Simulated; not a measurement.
Input

```
crystal:
  lattice:
    - [4.2976524075, 0.0, 0.0]
    - [-2.1488262038, 3.7218761616, 0.0]
    - [0.0, 0.0, 7.0078730001]
  atoms:
    - { symbol: Cd, position: [0.3333333333, 0.6666666667, 0.009644] }
    - { symbol: Cd, position: [0.0, 0.0, 0.490227] }
    - { symbol: Se, position: [0.3333333333, 0.6666666667, 0.625746] }
    - { symbol: S, position: [0.0, 0.0, 0.122382] }
hamiltonian:
  xc: r2scan
  pseudopotentials: { kind: paw }
kpoints:
  mp_grid: { grid: [7, 7, 4] }
  band_path:
    path:
      - [[0.0, 0.0, 0.0], [0.5, 0.0, 0.0], [0.3333333333, 0.3333333333, 0.0], [0.0, 0.0, 0.0], [0.0, 0.0, 0.5], [0.5, 0.0, 0.5], [0.3333333333, 0.3333333333, 0.5], [0.0, 0.0, 0.5]]
      - [[0.5, 0.0, 0.5], [0.5, 0.0, 0.0]]
      - [[0.3333333333, 0.3333333333, 0.0], [0.3333333333, 0.3333333333, 0.5]]
    npoints: 14
scf:
  occupations: { method: fermi_dirac, width: 0.05 }
  n_extra_bands: 10
output:
  forces: true
  stress: true
  eigenvalues: true
  fatbands: false
  write_density: true
  write_potential: true
  elf: true
  volumetric_format: npy
```

Launched as:

```sh
dft run input.yaml --threads 2 --pin off --max-ram 5632MiB --backend cpu --events-out ev --progress --plain --runs-dir out
```

Below, planes, directions and counts refer to the conventional cell (a = 4.30 Å, b = 4.30 Å, c = 7.01 Å, α = 90.00°, β = 90.00°, γ = 120.00°).

Space group P3m1; a cell that goes back to a database of computed crystals (as listed there, or changed since), not necessarily the ambient phase.

These are results of Kohn-Sham DFT of a periodic cell, r2SCAN, built-in PAW, not measurements.

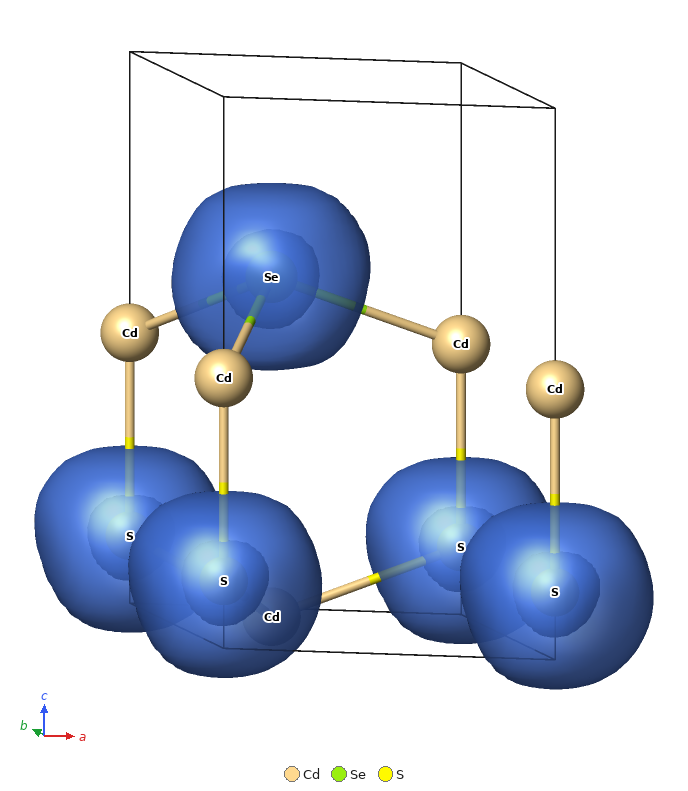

Cd$_{2}$SeS. Isosurface of the ELF at 0.7 (blue), seen slightly off an axis. Only the valence region is drawn (cores and ρ < 0.01 e/Å³ removed). Sticks mark near contacts.

In a PAW calculation such maps are meaningful between the atoms, not at the nuclei.

Question: What do the ELF domains correspond to?

Answer: The surface consists of one region wrapped around S (its valence shell) and one region wrapped around Se (its valence shell), counted in one cell of 4 atoms. Any copies at cell faces, edges or corners count once. Along the contacts the grid gives the following. Cd–S (2.58 Å): the ELF peaks at about 0.90 in the valence shell of S, 0.9 Å from its nucleus, and drops to about 0.15 between the two atoms. Cd–Se (2.66 Å): the ELF is about 0.40 at the midpoint.

Question: Does the calculation make it a metal, or give it a gap?

Answer: It is gapped, with a Kohn–Sham gap of 1.1 eV at the computed k-points (the band edges may lie off the mesh, which would make the gap smaller).

Time and hardware: a run of the r2SCAN band structure behind this (4 atoms in its input) needed 50 s of wall time on 2 threads of Arm Neoverse V1, with a peak memory of 0.82 GiB. The host was shared, so the time is rough. The program was a development build.
